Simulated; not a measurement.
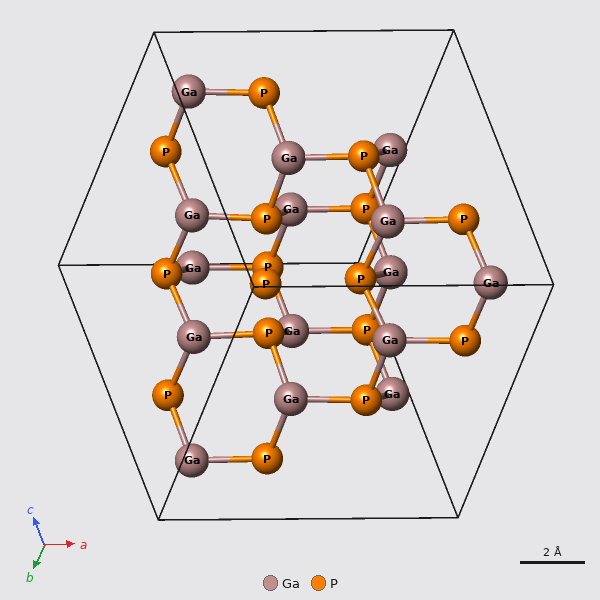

View from a general direction, drawn as a ball-and-stick model. The frame is the supercell; atoms at its boundary are shown with their periodic copies. The host is GaP, in a cell of 32 sites, and the cell carries a charge of -1.

How does this supercell depart from the perfect host?

Answer. A gallium vacancy. Around the empty site lie four P at about 2.2 Å.

Theory: DFT PBEsol, scalar-relativistic, plane waves, PAW. Numerical settings: a basis cut at 420 eV, k-points on a 2×2×2 grid, Gaussian smearing of 0.02 eV, collinear spins.

Does the defect leave unpaired spin?

Answer. Yes, a net moment of 2.0 μB per cell in this solution.

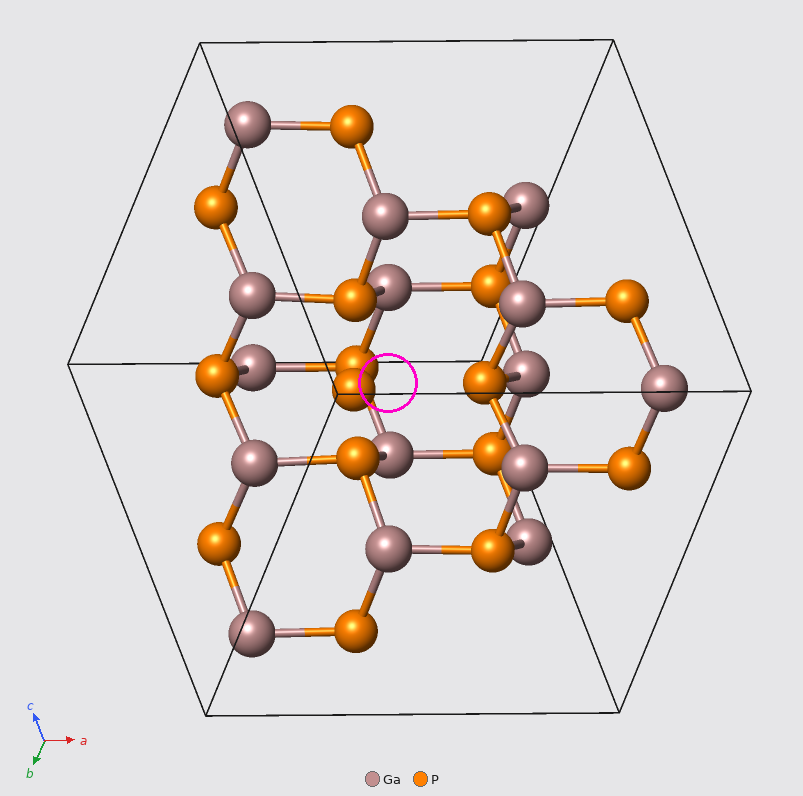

The same cell with a ring at the defect's site.

The atoms were relaxed in the host's cell with the program, DFT PBEsol, scalar-relativistic, plane waves, PAW.

Time and hardware: the PBEsol relaxation behind this (31 atoms in its input) took 2.6 min of wall time on 8 threads of Arm Neoverse V2, with a peak memory of 3.8 GiB. The machine was shared with other jobs. The program was a development build.
